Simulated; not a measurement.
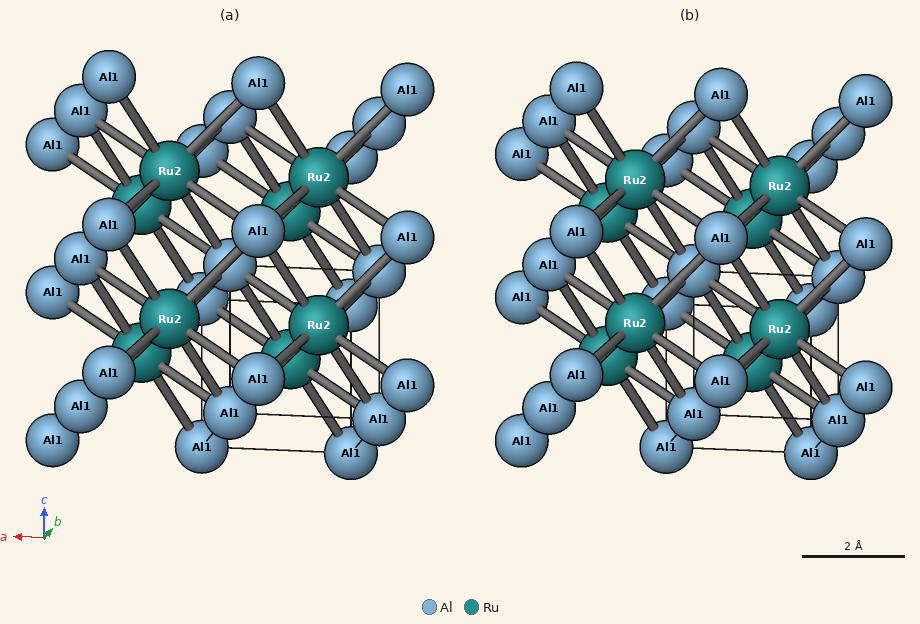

Left: crystalline AlRu (set up in Pm-3m). Right: the same structure after one change, at the same scale. Style: ball-and-stick. Shown: the cell of the calculation, repeated 2 × 2 × 2 with one cell outlined, from a free direction.

All numbers below come from DFT PBE, scalar-relativistic, plane waves, PAW. Set-up: plane-wave cutoff 420 eV; k-point mesh 14 × 14 × 14; occupations gaussian; smearing width 0.1 eV; no spin polarisation.

Which change leads from the left to the right?

Answer. All lengths are scaled by −3.1 % (volume −9.0 %), the atoms keeping their fractional coordinates. No relaxation follows.

How do the computed properties respond?

Answer. Among the bonded contacts that change: Al–Ru 2.602 → 2.521 Å. The space group stays Pm-3m (No. 221). Energy change: +82.1 meV per atom. The pressure goes from 0.0 to 23.6 GPa. All forces vanish by symmetry.

Of two timed runs behind this (PBE single point; inputs of 2 atoms), the shorter needed 1.2 s of wall time and the longer 18 s, on one thread of Intel Xeon 6975P-C (Granite Rapids). The hosts were shared with other jobs. The program was a development build.
